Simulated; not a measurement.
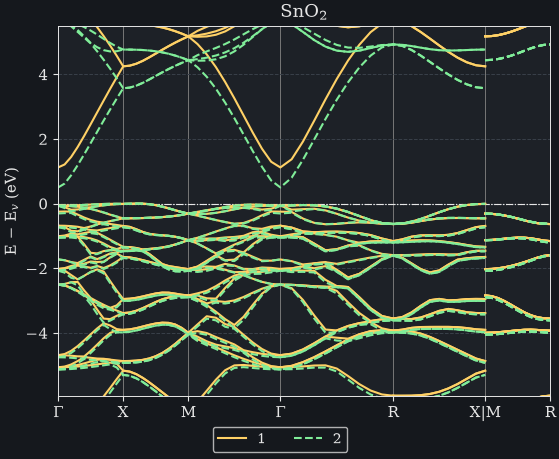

Band structures of SnO2, space group Pa-3, 12 atoms in the cell (cubic a = 5.175 Å), by two methods on the same cell. Each is counted from its own valence-band top.

**Which curve is which? The methods: PBEsol, r2SCAN.**

1 is r2SCAN; 2 is PBEsol. r2SCAN gives a gap of 1.12 eV along the path and PBEsol gives a gap of 0.50 eV along the path.

Settings. r2SCAN: built-in PAW, no spin polarisation, no spin-orbit coupling, 4×4×4 k mesh, 500 eV cutoff, Fermi-Dirac smearing of 0.05 eV. PBEsol: built-in PAW, no spin polarisation, no spin-orbit coupling, 5×5×5 k mesh, 420 eV cutoff, Fermi-Dirac smearing of 0.05 eV.

Bands are joined in order of energy. The cell is at −7 GPa in PBEsol and −9 GPa in r2SCAN. The PAW data sets were made with another functional. LDA, GGA and most meta-GGA functionals understate gaps. The usual form of SnO2 is rutile.

Wall time of the runs with 12 atoms in the input: PBEsol band structure, 14 s on 4 threads of AMD EPYC 7R43 (Zen 3); r2SCAN band structure, 29 s on 4 threads of Arm Neoverse V1. Each time covers all that its run computed. The hosts were shared, so the times are rough. The program was a development build.
